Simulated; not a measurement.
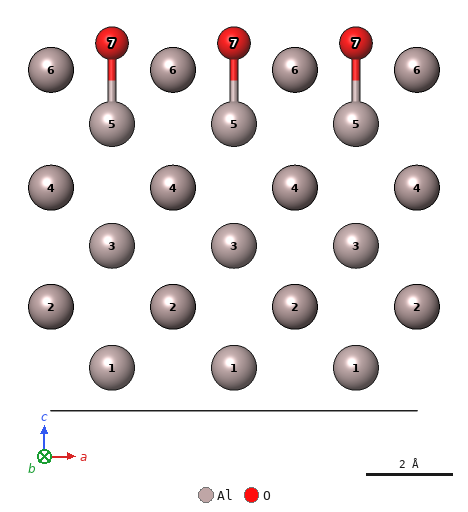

This is the input geometry for a constrained relaxation of a slab of composition Al₆O (cut from the Fm-3m phase). A ball-and-stick model of the 3 × 1 repeat of the cell, outlined in the plane, without the vacuum, seen along the b axis.

Case: O put over an Al atom of a lower plane. The slab is the (1 1 0) face of Al with O on it. 3 atoms are held fixed.

Computed with DFT PBEsol, scalar-relativistic, plane waves, PAW.

Input file:
```yaml
crystal:
  lattice:
    - [2.8394270062, 0.0, 0.0]
    - [0.0, 4.0155561815, 0.0]
    - [0.0, 0.0, 26.0985675155]
  atoms:
    - { symbol: Al, position: [0.5, 0.5, 0.3256883733] }
    - { symbol: Al, position: [0.0, 0.0, 0.3800865123] }
    - { symbol: Al, position: [0.5, 0.5, 0.4344846513] }
    - { symbol: Al, position: [0.0, 0.0, 0.4863154555] }
    - { symbol: Al, position: [0.5, 0.5, 0.5431153486] }
    - { symbol: Al, position: [0.0, 0.0, 0.5914115929] }
    - { symbol: O, position: [0.5, 0.5, 0.615167686] }
basis:
  ecutwfc: 420
kpoints:
  mp_grid: { grid: [10, 7, 1] }
hamiltonian:
  xc: pbesol
scf:
  occupations: { method: gaussian, width: 0.1 }
output:
  forces: true
  eigenvalues: true
  write_density: true
  write_potential: true
  elf: true
  volumetric_format: npy
relax:
  adjacent_minimum: "off"
  f_tol: 0.03
  max_steps: 70
  constraints: [{ sites: [0, 1, 2] }]
efield:
  axis: 3
  dipole_correction: true
  ramp_width: 0.04
```

Run as
```bash
dft run input.yaml --threads 1 --pin off --max-ram 2560MiB --backend cpu --events-out ev --progress --plain --runs-dir out
```

Question: Where does the constrained relaxation end?

Answer: The atom that moves furthest is Al6 (0.32 Å along the normal (+c)). By element the largest moves are Al 0.32 Å, O 0.11 Å. The lattice vectors keep their values. Some distances before and after: Al5–O7 1.880 → 1.792 Å. After 4 geometry steps the energy has fallen by 0.349 eV per cell of the calculation. The largest force component left free by the constraints goes from 2 to 0.0012 eV/Å.

History of the run:

```csv
step,"E − E(0), meV/atom","largest force component, eV/Å"
0,0.00,1.9559
1,-44.25,0.8147
2,-49.62,0.2277
3,-49.83,0.0451
4,-49.84,0.0012
```

After the run, drawn alike:

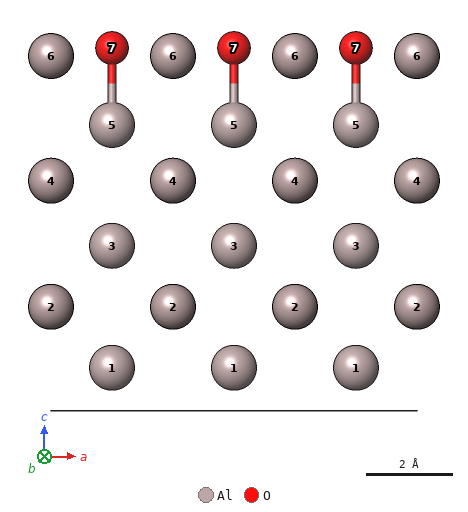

Limits of the set-up: the periodic images lie only 2.8 Å apart, so the values are limited by the cell's size.

The PBEsol relaxation behind this (7 atoms in its input) needed 46 s (wall time) on one thread of Intel Xeon 6975P-C (Granite Rapids), with a peak memory of 0.52 GiB. The host was shared with other jobs. The program was a development build.
